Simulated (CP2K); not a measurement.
**Energy of TaS₂ along an even scaling of the cell**

System: TaS₂ (3 atoms in the cell).
Method: Kohn-Sham DFT of a periodic cell, PBE, GTH-PBE with UZH-TZVP basis, no spin polarisation (CP2K 2026.2).

The 6 runs differ only in the geometry, by an even scaling of the cell at fixed fractional positions. The structure derives from a Materials Project entry.

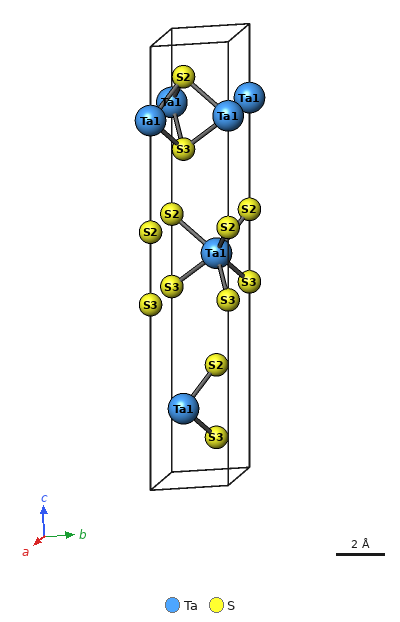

Figure 1. The structure of run 4 (ball-and-stick view of the cell 3 times as large as that of the calculation, set on its symmetry axes, seen slightly off an axis; atoms are numbered from 1 in the order of the input).

## Input of run 4
```
&GLOBAL
  PROJECT tas2_eos
  RUN_TYPE ENERGY_FORCE
  PRINT_LEVEL LOW
&END GLOBAL
&FORCE_EVAL
  METHOD QS
  STRESS_TENSOR ANALYTICAL
  &DFT
    BASIS_SET_FILE_NAME BASIS_MOLOPT_UZH
    POTENTIAL_FILE_NAME POTENTIAL_UZH
    WFN_RESTART_FILE_NAME previous-RESTART.kp
    &MGRID
      CUTOFF 450
      REL_CUTOFF 60
      NGRIDS 4
    &END MGRID
    &QS
      METHOD GPW
      EPS_DEFAULT 1.0E-10
    &END QS
    &KPOINTS
      SCHEME MONKHORST-PACK 9 9 9
      GAMMA_CENTERED T
      SYMMETRY T
      SYMMETRY_BACKEND SPGLIB
    &END KPOINTS
    &SCF
      SCF_GUESS RESTART
      EPS_SCF 1.0E-6
      MAX_SCF 100
      ADDED_MOS 15
      CHOLESKY OFF
      EPS_EIGVAL 1.0E-7
      &DIAGONALIZATION ON
        ALGORITHM STANDARD
      &END DIAGONALIZATION
      &MIXING ON
        METHOD BROYDEN_MIXING
        ALPHA 0.4
        BETA 1.5
        NBUFFER 8
      &END MIXING
      &SMEAR ON
        METHOD FERMI_DIRAC
        ELECTRONIC_TEMPERATURE 580.23
      &END SMEAR
    &END SCF
    &XC
      &XC_FUNCTIONAL PBE
      &END XC_FUNCTIONAL
    &END XC
    &PRINT
      &KPOINTS ON
      &END KPOINTS
      &MULLIKEN ON
      &END MULLIKEN
      &MO ON
        ENERGIES T
        OCCUPATION_NUMBERS T
        &EACH
          QS_SCF 0
        &END EACH
        ADD_LAST NUMERIC
      &END MO
    &END PRINT
  &END DFT
  &SUBSYS
    &CELL
      ABC 6.6591015909 6.6591015908 6.6591015908
      ALPHA_BETA_GAMMA 29.2232888129 29.2232888129 29.2232888128
      PERIODIC XYZ
    &END CELL
    &COORD
      SCALED
      Ta  0.1667489900 0.1667489900 0.1667489900
      S   0.4184459300 0.4184459300 0.4184459300
      S   0.5818050800 0.5818050800 0.5818050800
    &END COORD
    &KIND Ta
      BASIS_SET TZVP-MOLOPT-PBE-GTH-q13
      POTENTIAL GTH-PBE-q13
    &END KIND
    &KIND S
      BASIS_SET TZVP-MOLOPT-PBE-GTH-q6
      POTENTIAL GTH-PBE-q6
    &END KIND
    &PRINT
      &ATOMIC_COORDINATES ON
      &END ATOMIC_COORDINATES
      &CELL ON
      &END CELL
    &END PRINT
  &END SUBSYS
  &PRINT
    &FORCES ON
    &END FORCES
    &STRESS_TENSOR ON
    &END STRESS_TENSOR
  &END PRINT
&END FORCE_EVAL
```

Command:
```bash
OMP_NUM_THREADS=1 cp2k.psmp -i tas2_eos.inp -o tas2_eos.out
```

Run 5 has the same physical settings and fractional positions; its lattice vectors (Å) are:
```
   6.702344    0.000000    0.000000
   5.849294    3.272181    0.000000
   5.849294    1.524897    2.895144
```

## Results, with one run withheld

```csv
run,volume per atom (Å³),"free energy per atom, from the lowest run given (meV)",pressure (GPa)
1,19.130,35.64,9.57
2,19.537,15.57,6.28
3,19.944,3.45,3.31
4,20.758,0.00,−1.78
5,21.165,?,?
6,21.572,19.90,−5.91
```

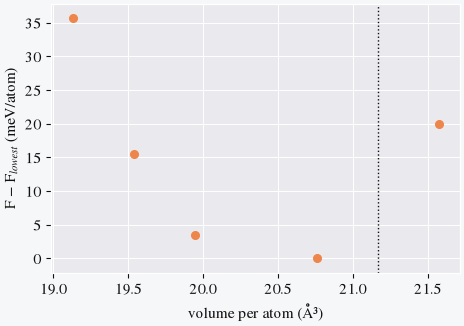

Figure 2. Free energy per atom of the runs given; the dotted line marks run 5.

Fit the runs given and predict run 5.

A cubic polynomial in V^(−2/3) (the Birch–Murnaghan form), fitted to the 5 runs given, misses them by under 0.01 meV per atom. With x = V^(−2/3) − 0.13502 Å⁻², it reads F = 0.023943 + 2632.1 x + 1.0017e+06 x² + 7.6538e+05 x³ (meV per atom). At run 5 it gives 7.32 meV per atom, and the run itself gives 7.33. The slope of the fit gives a pressure −dF/dV of −3.95 GPa there, and the run prints −3.95 GPa. The fit has its minimum at 20.454 Å³ per atom, where V d²F/dV² gives 124 GPa. Cell shape and fractional positions are held, so this is the stiffness under even scaling; the relaxed bulk modulus wasn't computed and can be far lower in a crystal of layers, chains or molecules like this one.

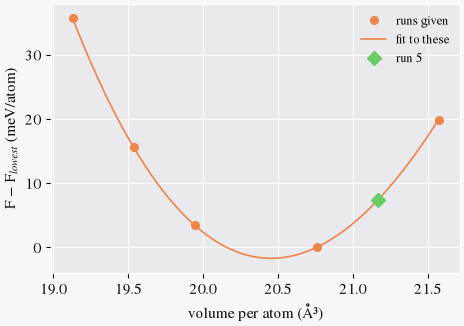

Figure 3. The fit and the withheld run.

## Some lines of the output (run 5)
```
[...]
 CELL| Volume [angstrom^3]:                                            63.494217
 CELL_REF| Volume [angstrom^3]:                                        63.494217
                        Smear method:                                FERMI_DIRAC
  Step     Update method      Time    Convergence         Total energy    Change
  Fermi energy:                                                 0.21739745886695
  Total energy:                                               -78.72214219324489
  Total energy (extrapolated to T->0):                        -78.72177003409340
 MO| E(Fermi):            0.217397 a.u.          5.915686 eV
```

Notes: Spin–orbit coupling is left out, which matters for Ta. The cell holds an odd number of electrons but the run has no spin polarisation.

Time and hardware: 6 timed runs behind this (PBE single point; inputs of 3 atoms) took 90 to 99 s of wall time each (median 93 s), on one thread of Arm Neoverse V1. The hosts were shared with other jobs.
